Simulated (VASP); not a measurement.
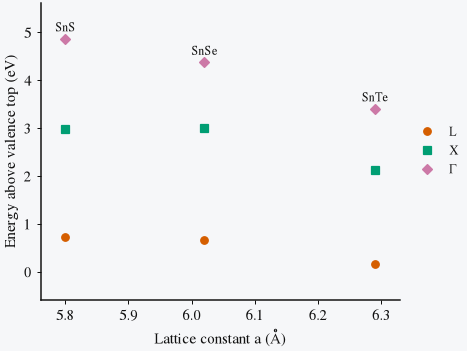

Lowest conduction level at each named k point, counted from the valence-band top at L, for three rocksalt crystals against the lattice constant, each in its database cell. All by VASP with PBEsol, without spin-orbit coupling, no moments; potentials: VASP PAW PBE potentials, release 64 (Sn_d, S) (SnS); VASP PAW PBE potentials, release 64 (Sn_d, Se) (SnSe); VASP PAW PBE potentials, release 64 (Sn_d, Te) (SnTe).

**How does the value at Γ change from S to Te?**

SnS 4.86, SnSe 4.37 and SnTe 3.40 eV: it falls at each step to the heavier element.

**With the valence top at L, which of these have their lowest conduction level there too?**

SnS, SnSe and SnTe (direct among these points).

```csv
compound,a (Å),k mesh,L (eV),X (eV),Γ (eV),smallest gap found (eV)
SnS,5.800,8×8×8,0.72,2.98,4.86,0.67
SnSe,6.020,8×8×8,0.65,3.00,4.37,0.65
SnTe,6.290,10×10×10,0.16,2.13,3.40,0.16
```

The PAW data sets were made with another functional. LDA, GGA and most meta-GGA functionals understate gaps. Spin-orbit coupling is left out, which matters for Te, Sn and Se. The usual form of SnS is layered orthorhombic. The usual form of SnSe is layered orthorhombic. SnTe: the cell was relaxed beforehand with PBEsol. The cells aren't all at rest for this functional, so they lie at different pressures. In SnS the smallest gap lies off the points plotted.

Wall time of the runs with 2 atoms in the input: PBEsol single point (2 runs), 14 to 20 s each; PBEsol band structure, 44 s. They ran on one MPI rank of various Intel Xeon processors. Launch command: `mpirun -np 1 vasp_std > vasp.out`. This isn't a like-for-like benchmark. The hosts were shared with other jobs.
